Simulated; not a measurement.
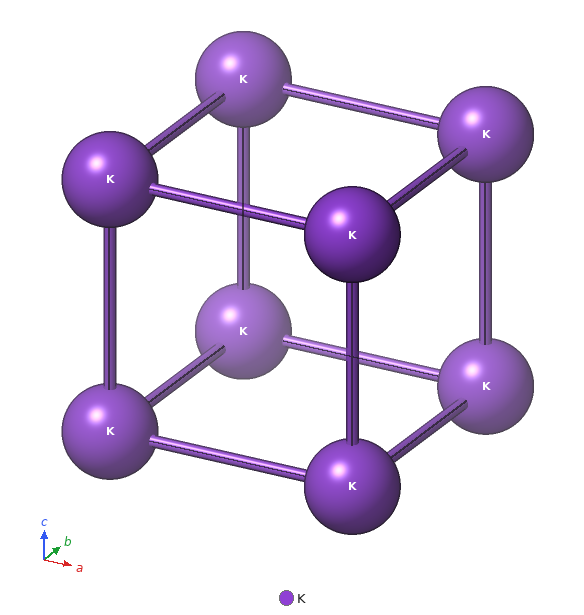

View from a general direction, drawn as a ball-and-stick model. Thin lines show the conventional unit cell, with boundary atoms drawn in all their periodic places.

Lattice: a = 4.26 Å, b = 4.26 Å, c = 4.26 Å, α = 90.00°, β = 90.00°, γ = 90.00°.

**How many atoms belong to the cell?**

1 (potassium), counting shared atoms by their share.

**What space-group symmetry does the structure have?**

Pm-3m (No. 221), with K on 1a.

**Identify the structure type.**

Simple cubic (α-Po type).

**Describe the bonded network.**

The bonds build a three-dimensional framework.

Provenance: a structure listed in the Materials Project. The cell was then strained or its atoms displaced on purpose. A calculation with the program used it as input.

Time and hardware: the PBE single point behind this took 3.3 s (wall time) on one thread (processor not recorded). The program was a development build.
